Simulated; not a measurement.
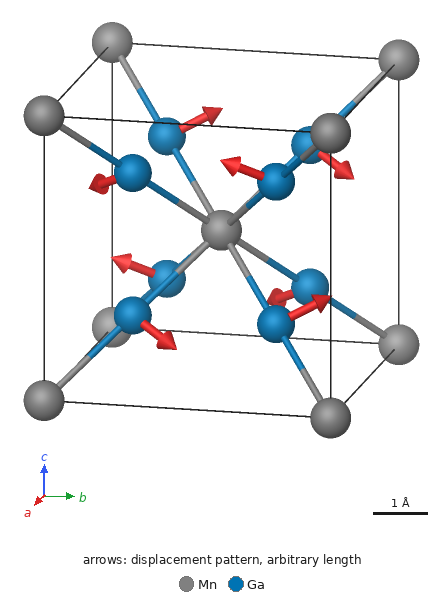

The lowest optical mode of a crystal of MnGa₄, space group Im-3m (No. 229), at the zone centre. Displacements are drawn as red arrows; their common scale and sign are arbitrary. Style: ball-and-stick. Shown: the conventional cell (2 times the calculation's cell), slightly off an axis. Lengths and directions refer to the drawn axes.

Level of theory: DFT PBEsol, scalar-relativistic, plane waves, PAW.

Input file:
```yaml
crystal:
  lattice:
    - [-2.7547829047, 2.7547829047, 2.7547829047]
    - [2.7547829047, -2.7547829047, 2.7547829047]
    - [2.7547829047, 2.7547829047, -2.7547829047]
  atoms:
    - { symbol: Mn, position: [0.0, 0.0, 0.0], spin: 0.62 }
    - { symbol: Ga, position: [0.0, 0.0, 0.5] }
    - { symbol: Ga, position: [0.0, 0.5, 0.0] }
    - { symbol: Ga, position: [0.5, 0.0, 0.0] }
    - { symbol: Ga, position: [0.5, 0.5, 0.5] }
basis:
  ecutwfc: 420
kpoints:
  mp_grid: { grid: [12, 12, 12] }
hamiltonian:
  xc: pbesol
scf:
  occupations: { method: gaussian, width: 0.15 }
output:
  eigenvalues: true
  populations: true
magnetization:
  spin_polarized: true
phonons:
  method: fd
  supercell: [1, 1, 1]
  amplitude: 0.02
  eigenvectors: true
  dielectric: false
```

Run as
```bash
dft run input.yaml --threads 2 --pin off --max-ram 5120MiB --backend cpu --events-out ev --progress --plain --runs-dir out
```

Is the structure stable against all modes at this point?

Yes: this softest mode has a real frequency, and so have all others here. That speaks for this wave vector alone: the rest of the zone isn't judged here. This is the E_u mode (doubly degenerate; one member of the set is drawn) at 53 cm⁻¹, the lowest optical level, silent by symmetry (neither infrared- nor Raman-active). The Mn atoms stay at rest; atoms of one kind move against one another, with no net shift of their sublattice.

The PBEsol phonon run behind this took 5 min (wall time) on 2 threads of Intel Xeon Platinum 8488C (Sapphire Rapids), with a peak memory of 2.4 GiB. The host was shared, and the program was a development build.
